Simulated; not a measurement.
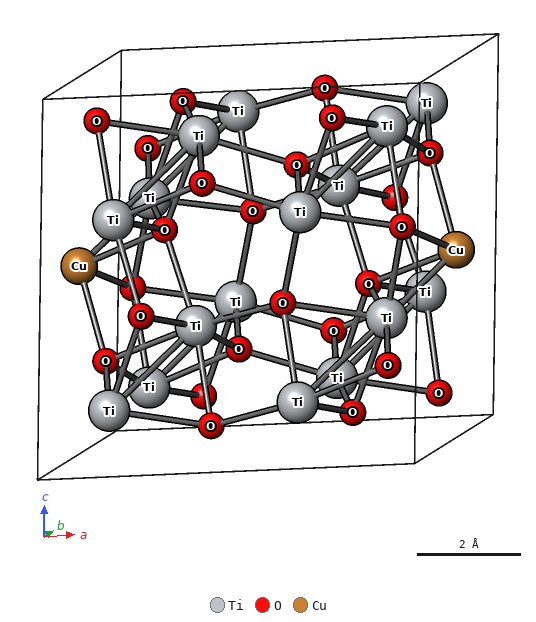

Fig. 1: The input geometry (ball-and-stick view of the cell of the calculation, seen slightly off an axis). An atom can appear more than once, as a periodic image. Near neighbours in the periodic cell (some may lie outside the picture): Ti has 6 O at 1.97 to 2.11 Å and 1 Ti at 2.59 to 2.66 Å; Ti has 1 Cu at 2.11 Å, 6 O at 1.94 to 2.12 Å and 1 Ti at 2.61 to 2.66 Å; O has 1 Cu at 2.03 to 2.10 Å and 4 Ti at 1.94 to 2.11 Å; O has 4 Ti at 1.99 to 2.12 Å; Cu has 6 O at 2.03 to 2.10 Å and 2 Ti at 2.11 Å.

# Geometry relaxation, with input and output: Ti₁₆CuO₂₄ (part 1 of 5)

- system: Ti₁₆CuO₂₄ (defect cell, 41 atoms in the cell)
- method: DFT PBE, scalar-relativistic, plane waves, PAW

The structure derives from a Materials Project entry. The run did not end well.

## Input
```yaml
crystal:
  lattice:
    - [-5.106831, -2.94843, 4.592336]
    - [5.106831, -2.94843, 4.592336]
    - [0.0, 5.89686, 4.592336]
  atoms:
    - { symbol: Ti, position: [0.3431034678, 0.3442612613, 0.3452077694] }
    - { symbol: Ti, position: [0.8477115721, 0.8452471991, 0.3494206568] }
    - { symbol: Ti, position: [0.8441046521, 0.3405426604, 0.8490107689] }
    - { symbol: Ti, position: [0.344537, 0.844537, 0.844537] }
    - { symbol: Ti, position: [0.155463, 0.155463, 0.155463] }
    - { symbol: Ti, position: [0.655463, 0.655463, 0.155463] }
    - { symbol: Ti, position: [0.655463, 0.155463, 0.655463] }
    - { symbol: Ti, position: [0.1528908895, 0.6523816129, 0.6490378747], spin: 0.5 }
    - { symbol: Ti, position: [0.655463, 0.155463, 0.155463] }
    - { symbol: Ti, position: [0.1568374775, 0.6568704568, 0.1516769449] }
    - { symbol: Ti, position: [0.1594826353, 0.155183954, 0.6559407977] }
    - { symbol: Ti, position: [0.6536956583, 0.6539752996, 0.6607823598] }
    - { symbol: Ti, position: [0.8499759012, 0.3401715143, 0.3451463203], spin: 0.5 }
    - { symbol: Ti, position: [0.344537, 0.844537, 0.344537] }
    - { symbol: Ti, position: [0.344537, 0.344537, 0.844537] }
    - { symbol: Ti, position: [0.844537, 0.844537, 0.844537] }
    - { symbol: O, position: [0.0916166481, 0.4108940452, 0.2549423832], spin: 0.5 }
    - { symbol: O, position: [0.592803, 0.907197, 0.25] }
    - { symbol: O, position: [0.592803, 0.407197, 0.75] }
    - { symbol: O, position: [0.092803, 0.907197, 0.75] }
    - { symbol: O, position: [0.25, 0.092803, 0.407197] }
    - { symbol: O, position: [0.749665937, 0.588254914, 0.408076871], spin: 0.5 }
    - { symbol: O, position: [0.75, 0.092803, 0.907197] }
    - { symbol: O, position: [0.25, 0.592803, 0.907197] }
    - { symbol: O, position: [0.407197, 0.25, 0.092803] }
    - { symbol: O, position: [0.907197, 0.75, 0.092803] }
    - { symbol: O, position: [0.9063316957, 0.2542843352, 0.5938820147], spin: 0.5 }
    - { symbol: O, position: [0.407197, 0.75, 0.592803] }
    - { symbol: O, position: [0.907197, 0.092803, 0.25] }
    - { symbol: O, position: [0.407197, 0.592803, 0.25] }
    - { symbol: O, position: [0.407197, 0.092803, 0.75] }
    - { symbol: O, position: [0.905916635, 0.5989557247, 0.7427583695], spin: 0.5 }
    - { symbol: O, position: [0.75, 0.407197, 0.092803] }
    - { symbol: O, position: [0.25, 0.907197, 0.092803] }
    - { symbol: O, position: [0.2429308373, 0.411712169, 0.5939947555], spin: 0.5 }
    - { symbol: O, position: [0.75, 0.907197, 0.592803] }
    - { symbol: O, position: [0.592803, 0.25, 0.407197] }
    - { symbol: O, position: [0.0910955985, 0.74739706, 0.404596788], spin: 0.5 }
    - { symbol: O, position: [0.092803, 0.25, 0.907197] }
    - { symbol: O, position: [0.592803, 0.75, 0.907197] }
    - { symbol: Cu, position: [-9.54031e-05, 0.4968274755, 0.4978121978], spin: 0.5 }
magnetization:
  spin_polarized: true
basis:
  ecutwfc: 420
  fft_grid_basis: typed
kpoints:
  mp_grid: { grid: [3, 3, 3] }
hamiltonian:
  xc: pbe
  pseudopotentials: { kind: paw }
scf:
  occupations: { method: gaussian, width: 0.05 }
output:
  forces: true
  stress: false
  eigenvalues: false
  bader: false
  write_density: false
  volumetric_format: npy
  populations: true
relax:
  adjacent_minimum: "off"
  max_steps: 30
  f_tol: 0.05
```

Run on 4 threads of Arm Neoverse V1, 24 GiB of memory available, shared host.

Command:
```bash
dft run input.yaml --threads 4 --pin off --max-ram 10240MiB --backend cpu --events-out ev --progress --plain --runs-dir out
```

## Log
```
settings of this run that can trade accuracy for cost: output.eigenvalues: false. Do not mix this run's numbers with those of runs without the same settings; the input reference describes each key
Engine: dft, aarch64-unknown-linux-gnu
Pseudopotentials: kind: paw
Pseudopotential: Ti, paw, valence charge 12, recommended cutoff 420 eV (normal), Ti.paw
Pseudopotential: O, paw, valence charge 6, recommended cutoff 420 eV (normal), O.paw
Pseudopotential: Cu, paw, valence charge 19, recommended cutoff 420 eV (normal), Cu.paw
Functional definition: PBE
  parameter kappa = 0.804
  parameter beta = 0.06672455060314922
  exchange = pbe_x(kappa = kappa, mu = beta*pi^2/3)
  correlation = pbe_c(beta = beta)
Crystal: 41 atoms, lattice volume = 414.885 Å³
Basis set: ecut = 420 eV, 8121 PW (Γ), exchange–correlation on 100×100×100 points (8 copies of the dense FFT grid, shifted against one another)
Bands: 221, of which v1, the nominal top of the filled ones, is band 178 counted from 1 (177 counted from 0)
Symmetry: 1 space group operations
Space group: P1 (ITA 1), of the structure as read, at distance tolerance 7.5e-5 Å
Magnetic group: BNS 1.1 (UNI 1), of the structure as read, at distance tolerance 7.5e-5 Å
k-points: 14 of 27 (time reversal used)
Non-local potential: Ti, projectors of the file, l = 0: 3, l = 1: 2, l = 2: 3, l = 3: 1
Non-local potential: O, projectors of the file, l = 0: 2, l = 1: 2, l = 2: 1
Non-local potential: Cu, projectors of the file, l = 0: 3, l = 1: 2, l = 2: 3, l = 3: 1
PAW form: soft (Blöchl's): semilocal exchange-correlation on the pseudo side does not see the compensation charge
PAW one-centre angular grid: Ti, 590 points (default); XC on 64 Gauss nodes
PAW one-centre angular grid: O, 110 points (default); XC on 64 Gauss nodes
PAW one-centre angular grid: Cu, 590 points (default); XC on 64 Gauss nodes
Initial density: superposition of atomic densities (chi_scale 0.1, normalization cell, long waves kept (reshape's long-wave potential 0.24 eV rms))
Starting moments: Σ|m| = 4.5 μB on 9 of 41 sites
Initial wavefunctions: pseudopotential atomic-orbital guess
Functional: x = pbe(κ = 0.804, μ = 0.2195149727645171), c = pbe(β = 0.06672455060314922)
```
